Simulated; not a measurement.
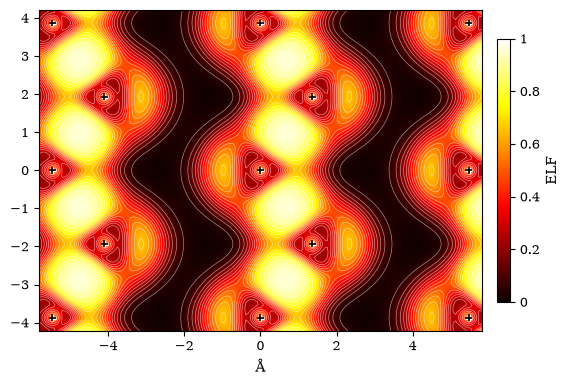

The ELF on a plane through atoms (crosses mark nuclei in the plane).

Method: DFT PBE, scalar-relativistic, plane waves, PAW.

Candidates:
A. C, a = 2.47 Å, b = 2.47 Å, c = 25.73 Å, α = 90.00°, β = 90.00°, γ = 120.00°. Space group R-3m; a cell that goes back to a database of computed crystals (as listed there, or changed since), not necessarily the ambient phase.
B. Si, a = 5.47 Å, b = 5.47 Å, c = 5.47 Å, α = 90.00°, β = 90.00°, γ = 90.00°. Space group Fd-3m; a cell that goes back to a database of computed crystals (as listed there, or changed since), not necessarily the ambient phase.

Q: Which candidate gave the map?

A: Candidate B: Si on the (011) plane of the conventional cell, which holds Si. Si–Si (2.37 Å): the ELF peaks at about 0.95 between the atoms (a shared electron pair).

Of two timed runs behind this (PBE cell relaxation), the shorter needed 0.92 s of wall time and the longer 5.5 min, on 1 to 8 threads of Arm Neoverse V2 or Intel Xeon Platinum 8259CL (Skylake/Cascade Lake). Shared hosts; development build.
